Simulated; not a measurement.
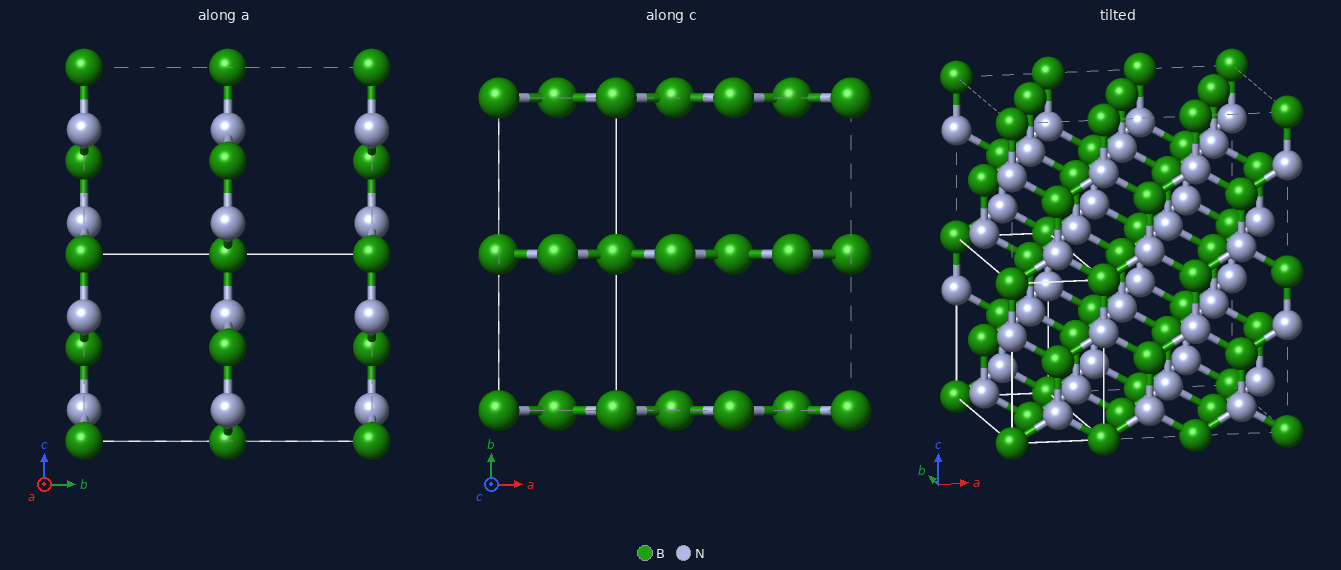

View along the a axis, along the c axis and slightly off an axis, drawn as a ball-and-stick model. Shown are 3×1×2 repeats of the conventional unit cell, one of them outlined in solid lines. Cell: a = 2.508 Å, b = 6.679 Å, c = 4.338 Å, α = 90.00°, β = 90.00°, γ = 90.00°.

Caption:

- The solid is BN.
- The lattice is face-centred orthorhombic and the space group Fmm2 (No. 42).
- With Z = 4, the cell contains 4 B, 4 N.
- The coordination shell of B holds three N in a trigonal planar arrangement at about 1.4 Å. N is linked to three B in a trigonal planar arrangement at about 1.4 Å.
- The contacts within bonding distance build BN layers parallel to (010).

The model was built from a structure listed in the Materials Project. Earlier steps of the study, as a rule a relaxation of our own, may have changed the cell and positions, so they can lie some per cent off the listed ones. The program was used for an electronic-structure calculation on it.

A run of the PBE+D3(BJ) single point behind this (24 atoms in its input) took 1.3 s of wall time on 4 threads of Arm Neoverse V2, with a peak memory of 0.55 GiB. The host was shared, and the program was a development build.
